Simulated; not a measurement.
**Geometry relaxation of ZrO2**

System: ZrO2 (Fm-3m, 3 atoms in the cell).
Method: DFT PBE, scalar-relativistic, plane waves, PAW, no spin polarisation.

The structure derives from an entry of the Crystallography Open Database. Figures and captions count atoms from 1; the log counts them from 0 in places.

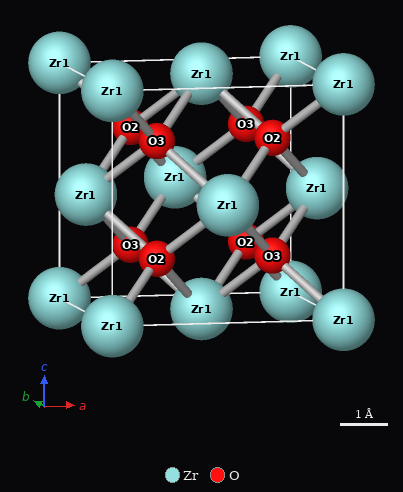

**Figure 1.** The structure as given in the input (ball-and-stick view of the cell 4 times as large as that of the calculation, set on its symmetry axes, seen slightly off an axis; atoms are numbered from 1 in the order of the input). Near neighbours in the crystal (not all of them lie inside the picture): Zr has 8 O at 2.22 Å; O has 4 Zr at 2.22 Å.

**The input**
```yaml
crystal:
  lattice:
    - [0.0, 2.5578981991, 2.5578981991]
    - [2.5578981991, 0.0, 2.5578981991]
    - [2.5578981991, 2.5578981991, 0.0]
  atoms:
    - { symbol: Zr, position: [0.0, 0.0, 0.0] }
    - { symbol: O, position: [0.25, 0.25, 0.25] }
    - { symbol: O, position: [0.75, 0.75, 0.75] }
basis:
  ecutwfc: 420
kpoints:
  mp_grid: { grid: [8, 8, 8] }
hamiltonian:
  xc: pbe
scf:
  occupations: { method: fixed }
output:
  forces: true
  stress: true
  eigenvalues: true
relax:
  adjacent_minimum: "off"
  f_tol: 0.001
  max_steps: 60
  cell: { stress_tol: 0.01 }
```

Machine: 1 thread of Arm Neoverse N1, 24 GiB of memory available, shared host.

Run as:
```bash
dft run input.yaml --threads 1 --pin off --max-ram 2560MiB --backend cpu --events-out ev --progress --plain --runs-dir out
```

**The program's output**
```
Engine: dft, aarch64-unknown-linux-gnu
Pseudopotentials: kind: paw
Pseudopotential: Zr, paw, valence charge 12, recommended cutoff 420 eV (normal), Zr.paw
Pseudopotential: O, paw, valence charge 6, recommended cutoff 420 eV (normal), O.paw
Functional definition: PBE
  parameter kappa = 0.804
  parameter beta = 0.06672455060314922
  exchange = pbe_x(kappa = kappa, mu = beta*pi^2/3)
  correlation = pbe_c(beta = beta)
Crystal: 3 atoms, lattice volume = 33.472 Å³
Basis set: ecut = 420 eV, 645 PW (Γ), exchange–correlation on 50×50×50 points (8 copies of the dense FFT grid, shifted against one another)
Bands: 16, of which v1, the nominal top of the filled ones, is band 12 counted from 1 (11 counted from 0)
Symmetry: 48 space group operations
Space group: Fm-3m (ITA 225), of the structure as read, at distance tolerance 3.2e-5 Å
k-points: 29 of 512
Non-local potential: Zr, projectors of the file, l = 0: 3, l = 1: 2, l = 2: 2, l = 3: 2
Non-local potential: O, projectors of the file, l = 0: 2, l = 1: 2, l = 2: 1
PAW form: soft (Blöchl's): semilocal exchange-correlation on the pseudo side does not see the compensation charge
PAW one-centre angular grid: Zr, 590 points (default); XC on 64 Gauss nodes
PAW one-centre angular grid: O, 110 points (default); XC on 64 Gauss nodes
Initial density: superposition of atomic densities (neutral atoms: chi_scale 0, normalization atom), corrected by the library's trained network
Initial wavefunctions: pseudopotential atomic-orbital guess
Functional: x = pbe(κ = 0.804, μ = 0.2195149727645171), c = pbe(β = 0.06672455060314922)
SCF iter   1: F=—  HF=-5323.820959 eV  |F-HF|=—  |Δ(HF+E_count)|=         —  Δρ=2.16e-3  dr2=1.08e-3  ethr=1.77e-3  ⟨swp⟩=4.0  Hψ=2034  notcnv=0  defer=58
preconditioner: auto → none  [insulator: Δε(μ)=3.350 eV  Ē_g=17.156 eV  n_scr=14 (ndim 8)  ℏωp=30.1 eV  f_vac=0.025  ε∞_Penn≈4.1]
SCF iter   2: F=—  HF=-5323.820325 eV  |F-HF|=—  |Δ(HF+E_count)|=   6.33e-4  Δρ=1.47e-3  dr2=5.78e-4  ethr=4.48e-6  ⟨swp⟩=2.0  Hψ=1098  notcnv=0  defer=58
SCF iter   3: F=—  HF=-5323.820210 eV  |F-HF|=—  |Δ(HF+E_count)|=   1.15e-4  Δρ=5.63e-4  dr2=1.92e-5  ethr=2.41e-6  ⟨swp⟩=2.0  Hψ=696  notcnv=0  defer=58
SCF iter   4: F=—  HF=-5323.820361 eV  |F-HF|=—  |Δ(HF+E_count)|=   1.51e-4  Δρ=1.52e-4  dr2=1.46e-6  ethr=7.99e-8  ⟨swp⟩=2.0  Hψ=715  notcnv=0  defer=20
iter 5 did not close the SCF: its close was put off for the readings that it lacked (scf_convergence_deferred on its scf_iter line)
SCF iter   5: F=-5323.820367 eV  HF=-5323.820367 eV  |F-HF|=4.72e-8  |Δ(HF+E_count)|=   6.39e-6  Δρ=1.36e-5  dr2=1.61e-8  ethr=6.08e-9  ⟨swp⟩=2.0  Hψ=812  notcnv=0  defer=27
SCF iter   6: F=-5323.820367 eV  HF=-5323.820367 eV  |F-HF|=1.38e-9  |Δ(HF+E_count)|=   5.70e-8  Δρ=2.88e-6  dr2=2.04e-9  ethr=6.69e-11  ⟨swp⟩=4.5  Hψ=2184  notcnv=0
SCF 1 converged in 6 iterations: F = -5323.820367 eV  dr2 = 2.04e-9
  greatest PAW one-centre occupation: 0.995 electrons in one spin orbital (limit 2), on the Zr atom at site 0 (counted from 0), in its partial waves of l = 0
relax step   1: F+E_penalty+E_count = -5323.82036716 eV  Δ(F+E_penalty+E_count) = +0.000e0 eV  max|allowed force component| = 5.782e-18 eV/Å  Δτ_max = 0.0000 Å  P = +0.008 GPa  Ω = 33.472 Å³  (6 SCF iters, dr2 threshold 1.00e-7 eV, accepted)
Initial density: handed on by an earlier stage of this run
Initial wavefunctions: pseudopotential atomic-orbital guess (no wavefunctions were taken with the density)
iter 1 solved again at ethr=2.11e-8 eV; its pass at ethr=3.10e-3 eV (dr2=5.07e-6 eV) is discarded
SCF iter   1: F=—  HF=-5323.820258 eV  |F-HF|=—  |Δ(HF+E_count)|=         —  Δρ=4.01e-6  dr2=2.02e-9  ethr=2.11e-8  ⟨swp⟩=3.1  Hψ=3302  notcnv=0  defer=58
preconditioner: auto → none  [insulator: Δε(μ)=3.317 eV  Ē_g=17.142 eV  n_scr=14 (ndim 8)  ℏωp=30.1 eV  f_vac=0.025  ε∞_Penn≈4.1]
SCF iter   2: F=—  HF=-5323.820367 eV  |F-HF|=—  |Δ(HF+E_count)|=   1.10e-4  Δρ=5.84e-6  dr2=1.02e-8  ethr=8.43e-12  ⟨swp⟩=3.0  Hψ=1160  notcnv=0  defer=56
SCF iter   3: F=—  HF=-5323.820367 eV  |F-HF|=—  |Δ(HF+E_count)|=   1.70e-9  Δρ=2.95e-6  dr2=2.15e-9  ethr=8.43e-12  ⟨swp⟩=2.0  Hψ=659  notcnv=0  defer=56
SCF iter   4: F=—  HF=-5323.820367 eV  |F-HF|=—  |Δ(HF+E_count)|=  9.09e-11  Δρ=1.76e-6  dr2=6.92e-10  ethr=8.43e-12  ⟨swp⟩=1.2  Hψ=470  notcnv=0  defer=56
SCF iter   5: F=—  HF=-5323.820367 eV  |F-HF|=—  |Δ(HF+E_count)|=  1.26e-10  Δρ=7.38e-7  dr2=1.25e-10  ethr=2.88e-12  ⟨swp⟩=2.0  Hψ=544  notcnv=0  defer=56
SCF iter   6: F=—  HF=-5323.820367 eV  |F-HF|=—  |Δ(HF+E_count)|=  1.73e-11  Δρ=3.95e-7  dr2=3.35e-11  ethr=1.00e-12  ⟨swp⟩=1.0  Hψ=464  notcnv=0  defer=56
SCF iter   7: F=—  HF=-5323.820367 eV  |F-HF|=—  |Δ(HF+E_count)|=  1.00e-11  Δρ=2.03e-7  dr2=9.08e-12  ethr=1.00e-12  ⟨swp⟩=1.0  Hψ=464  notcnv=0  defer=56
SCF iter   8: F=-5323.820367 eV  HF=-5323.820367 eV  |F-HF|=9.09e-13  |Δ(HF+E_count)|=  9.09e-13  Δρ=5.81e-8  dr2=7.16e-13  ethr=1.00e-12  ⟨swp⟩=6.8  Hψ=2478  notcnv=0
SCF 2 converged in 8 iterations: F = -5323.820367 eV  dr2 = 7.16e-13
relax step   2: F+E_penalty+E_count = -5323.82036716 eV  Δ(F+E_penalty+E_count) = -1.175e-9 eV  max|allowed force component| = 2.506e-18 eV/Å  Δτ_max = 0.0000 Å  P = +0.008 GPa  Ω = 33.472 Å³  stress off target by 8.01e-3 GPa  SCF on the basis re-selected at this cell (its energy is not comparable with the rows above)  (8 SCF iters)
```

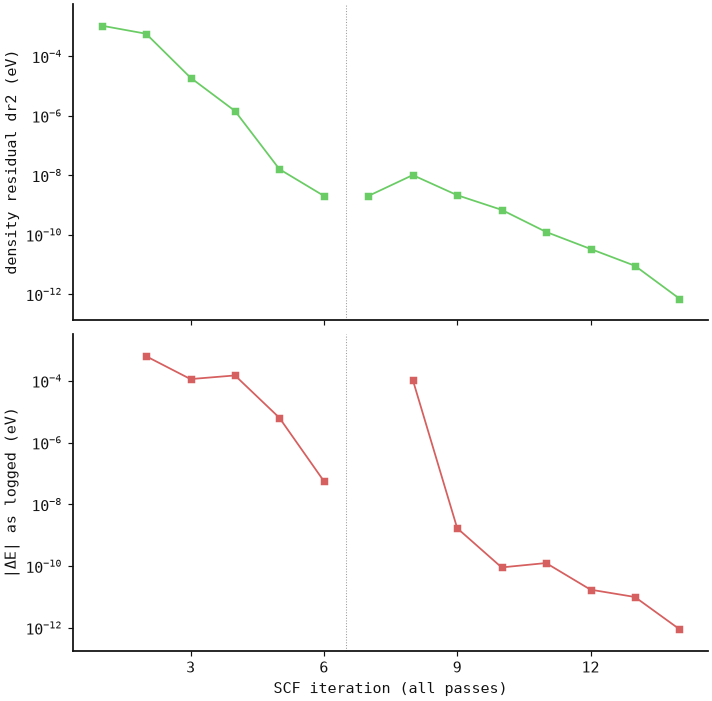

**Figure 2.** Convergence of the self-consistent field: density residual dr2 and size of the energy change against the SCF iteration. The dotted lines part the SCF passes of the relaxation: geometry steps, rejected trials and re-solves on a re-selected basis. The passes take 6 and 8 iterations.

```
basis re-selected at this cell: Δ(F+E_penalty+E_count) = -1.175e-9 eV, ΔP = +0.000 GPa vs the last step (what re-selecting the basis moved, of the pressure what is left beyond the Pulay correction that the steps carried, after the strain that the cell walked since its last selection, with what the two solves' SCF thresholds leave and, on support functions, any second-order correction that the steps lacked; it is no measure of the basis error at this ecutwfc). This SCF's stress stands 8.01e-3 GPa from its target on what of the cell is left free (relax.cell.stress_tol is 1.00e-2 GPa) and its largest allowed force component is 2.51e-18 eV/Å (relax.f_tol is 1.00e-3 eV/Å): within both
SCF converged after 8 iterations
Free energy (F): -5323.820367 eV
Harris-Foulkes:  -5323.820367 eV  (|F-HF|=9.09e-13)
Internal energy: -5323.820367 eV  (E = F + TS)
E sigma→0 (E₀):  -5323.820367 eV
Fermi energy:    11.907104 eV
--- Per-component energies (eV) ---
  E_band       = -66.645169
  E_kinetic    = 686.592523
  E_local      = -1151.658393  (includes V_loc(G=0)·N_el)
  E_nonlocal   = 171.103171
  E_hartree    = 379.847582
  E_xc         = -311.769472
  E_vxc        = -382.580231  (∫ρ·V_xc dr)
  E_paw        = -3268.712560  (= ΣΔE_a)
  E_vpaw       = -149.802383  (= ΣTr[D̂ρ^β])
  E_aug_tail   = 0.004986  (compensation charges beyond the density's cutoff)
  E_ewald      = -1829.228204
  E_smearing   = -0.000000  (= −TS)
  E_closure    = 0.000000  (closes the sum)
  Σ components = -5323.820367   (vs F -5323.820367, Δ=0.00e0)
--- Forces (eV/Å), atoms counted from 1 ---
  atom   1  Zr    -0.00000000     0.00000000    -0.00000000
  atom   2  O     -0.00000000    -0.00000000     0.00000000
  atom   3  O     -0.00000000     0.00000000     0.00000000
  max |Σ_I F_I| component: 4.63e-18 eV/Å
--- Stress (GPa, compression-positive) ---
        0.008006       0.000000      -0.000000
        0.000000       0.008006      -0.000000
       -0.000000       0.000000       0.008006
  P = ⅓ Tr σ = 0.0080 GPa (0.080 kbar)
--- Band table (eV; the first three rows and the last of 29) ---
  k-point 0: bands = ["-36.2466", "-14.0636", "-14.0636", "-14.0636", "-6.2182", "-3.7134", "6.7633", "6.7633", "6.7633", "11.3795", "11.3795", "11.3795", "15.2243", "15.2243", "18.3744", "21.0883"]
  k-point 1: bands = ["-36.2403", "-14.1670", "-14.0733", "-14.0733", "-6.0104", "-3.8638", "6.9107", "6.9107", "7.1698", "11.0133", "11.1070", "11.1070", "15.4999", "15.4999", "18.8439", "20.5890"]
  k-point 2: bands = ["-36.2251", "-14.4012", "-14.0966", "-14.0966", "-5.5584", "-4.1388", "7.2736", "7.2736", "8.1328", "10.2838", "10.6254", "10.6254", "15.8963", "15.8963", "18.6222", "20.4560"]
  k-point 28: bands = ["-36.1890", "-14.5003", "-14.5003", "-14.2306", "-4.5210", "-4.5210", "7.2304", "7.3098", "9.5561", "9.5561", "10.5485", "11.7099", "16.2836", "16.4119", "18.0642", "18.0642"]
--- Relaxed structure (1 steps of the walk, 1 accepted, 1 SCFs on fresh bases) ---
  F+E_penalty+E_count = -5323.82036716 eV   max|allowed force component| = 2.506e-18 eV/Å   (the final SCF, on the basis selected at the relaxed cell)
  cell:  # Å, volume = 33.4719 Å³
    - [0.0, 2.5578981991, 2.5578981991]
    - [2.5578981991, 0.0, 2.5578981991]
    - [2.5578981991, 2.5578981991, 0.0]
  atoms:
    - { symbol: Zr, position: [0.0, 0.0, 0.0] }
    - { symbol: O, position: [0.25, 0.25, 0.25] }
    - { symbol: O, position: [0.75, 0.75, 0.75] }
```

**Trajectory as extended XYZ (Å, eV, eV/Å), 2 frames, from step=1 to step=2**
```
3
Lattice="0.0000 2.5579 2.5579 2.5579 0.0000 2.5579 2.5579 2.5579 0.0000" Properties=species:S:1:pos:R:3:forces:R:3 step=1 energy=-5323.82037 pressure_GPa=0.01
Zr    0.0000    0.0000    0.0000    0.0000   0.0000   0.0000
O     1.2789    1.2789    1.2789    0.0000   0.0000   0.0000
O     3.8368    3.8368    3.8368    0.0000   0.0000   0.0000
3
Lattice="0.0000 2.5579 2.5579 2.5579 0.0000 2.5579 2.5579 2.5579 0.0000" Properties=species:S:1:pos:R:3:forces:R:3 step=2 energy=-5323.82037 pressure_GPa=0.01
Zr    0.0000    0.0000    0.0000    0.0000   0.0000   0.0000
O     1.2789    1.2789    1.2789    0.0000   0.0000   0.0000
O     3.8368    3.8368    3.8368    0.0000   0.0000   0.0000
```

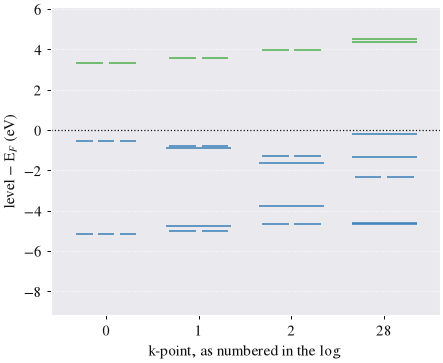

**Figure 3.** Kohn–Sham levels near the Fermi level (dotted) at the few k-points that the log prints; levels within 0.02 eV of each other stand side by side. Among these points the highest filled and lowest empty levels are 3.51 eV apart; the gap on the full mesh, 3.32 eV, has an edge at a point that isn't printed.

**Key numbers**

| quantity | value |
| --- | --- |
| outcome | converged |
| space group (tolerance 0.01 Å) | Fm-3m (225) |
| electrons treated | 24 |
| free energy | −5323.8204 eV |
| Fermi energy | 11.907 eV |
| gap on the k-point mesh | 3.32 eV |
| pressure | 0.01 GPa |
| final volume | 33.47 Å³ |
| largest force (length of the vector) at the end | under 0.001 eV/Å |
| final cell | a = 3.617 Å, b = 3.617 Å, c = 3.617 Å, α = 60.00°, β = 60.00°, γ = 60.00° |
| wall time | 4 s |
| peak memory | 0.29 GiB |
